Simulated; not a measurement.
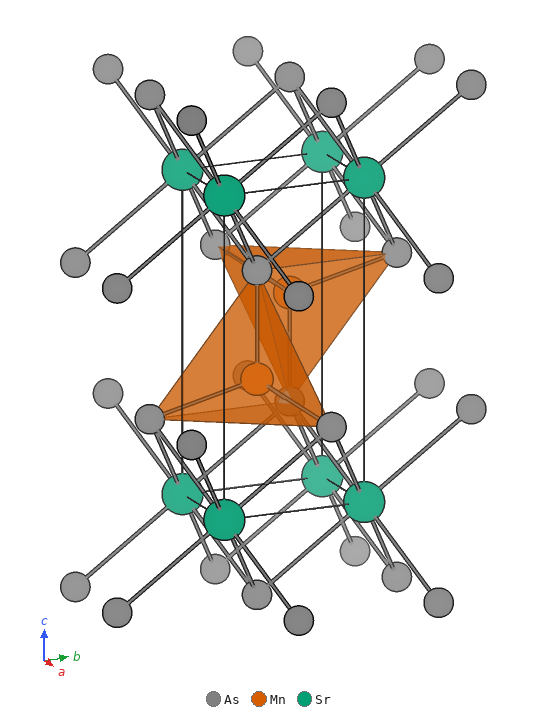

The crystal in a polyhedral representation, seen slightly off an axis. One conventional unit cell is outlined, and atoms on its boundary appear in each equivalent place. A few atoms beyond the faces are included.

SrMn2As2, CaAl₂Si₂ type, space group P-3m1 (No. 164), a = 4.224 Å, b = 4.224 Å, c = 7.272 Å, α = 90.00°, β = 90.00°, γ = 120.00°. The model was built from a structure listed in the Materials Project. Earlier steps of the study, as a rule a relaxation of our own, may have changed the cell and positions, so they can lie some per cent off the listed ones. The program was used for an electronic-structure calculation on it.

This one geometry was computed with an electronic-structure code (DFT, plane waves, PAW) at four levels of theory: PBE with spin-orbit coupling, PBEsol, LDA and r2SCAN.

Q: Which level gives the highest pressure at this volume, and what does that say about its equilibrium volume?

A: Highest: r2SCAN (2.3 GPa), which points to the largest equilibrium volume. Lowest, with the smallest volume: LDA (-6.5 GPa). Levels within 0.5 GPa of each other can't be told apart.

Q: How does the band gap change with the level of theory?

A: PBE with spin-orbit coupling: a metal; PBEsol: a metal; LDA: a metal; r2SCAN: a gap of 0.26 eV on the k-mesh.

Q: Collect the results in a table.

A:
| level | cutoff (eV) | k-mesh of the run's cell | gap (eV) | pressure (GPa) | absolute moment (μB/atom) |
| --- | --- | --- | --- | --- | --- |
| PBE with spin-orbit coupling | 420 | 8×8×4 | metal | 0.0 | 1.64 |
| PBEsol | 420 | 8×8×4 | metal | -3.3 | 1.63 |
| LDA | 420 | 8×8×4 | metal | -6.5 | 1.56 |
| r2SCAN | 500 | 8×8×4 | 0.26 | 2.3 | 1.80 |

Gaps are taken on the k-mesh, the band path or extra points of each run.

Wall time of the runs with 5 atoms in the input: LDA single point, 11 s; PBEsol single point, 12 s; r2SCAN single point, 39 s; PBE single point with spin-orbit coupling, 77 s. They ran on 4 threads of Arm Neoverse V2. Launch command: `dft run input.yaml --threads 4 --pin off --max-ram 7168MiB --backend cpu --events-out ev --progress --plain --runs-dir out`. The times give a sense of scale, and aren't a controlled comparison. The hosts were shared with other jobs. The program was a development build.
